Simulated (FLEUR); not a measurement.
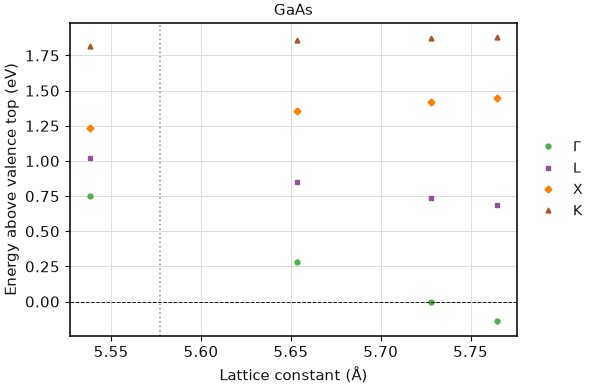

Lowest conduction level at each named k point, counted from the valence-band top at Γ. A negative value at Γ means that the s-like level, then filled, lies under the p-like triplet: the bands are inverted and there is no gap. One run is left out (dotted line).

System: zincblende GaAs, space group F-43m (No. 216), 2 atoms in the primitive cell. The cell is scaled uniformly. Method: LDA, all-electron, no spin polarisation, no spin-orbit coupling, 8×8×8 k mesh, Fermi-Dirac smearing of 0.05 eV (FLEUR MaX-R8.1 (later development tree)).

| cell | Γ (eV) | L (eV) | X (eV) | K (eV) |
| --- | --- | --- | --- | --- |
| a = 5.538 Å | 0.75 | 1.02 | 1.23 | 1.81 |
| a = 5.654 Å | 0.28 | 0.85 | 1.35 | 1.86 |
| a = 5.728 Å | −0.01 | 0.74 | 1.42 | 1.87 |
| a = 5.765 Å | −0.14 | 0.69 | 1.45 | 1.88 |

What does the missing run, at a = 5.577 Å, give?

Fits through the other points against the logarithm of the volume give 0.59 eV at Γ, 0.96 eV at L, 1.28 eV at X and 1.83 eV at K (straight lines). The run itself gives 0.59, 0.96, 1.28 and 1.83 eV, within 0.01 eV of the estimates.

What are the deformation potentials dE/d ln V?

Straight lines against ln V have slopes of −7.4 eV at Γ, −2.8 eV at L, +1.8 eV at X and +0.5 eV at K.

Spin-orbit coupling is left out, which matters for As. LDA, GGA and most meta-GGA functionals understate gaps. Measured GaAs has a positive gap at its own volume; this functional understates it.

Run times: 5 timed runs behind this (LDA equation of state; inputs of 2 atoms) needed 93 s to 1.9 min of wall time each (median 1.7 min), on one thread of Intel Xeon Platinum 8259CL (Skylake/Cascade Lake). Launch command: `inpgen -f crystal.txt -profile fastHighL; fleur_MPI`. The hosts were shared with other jobs.
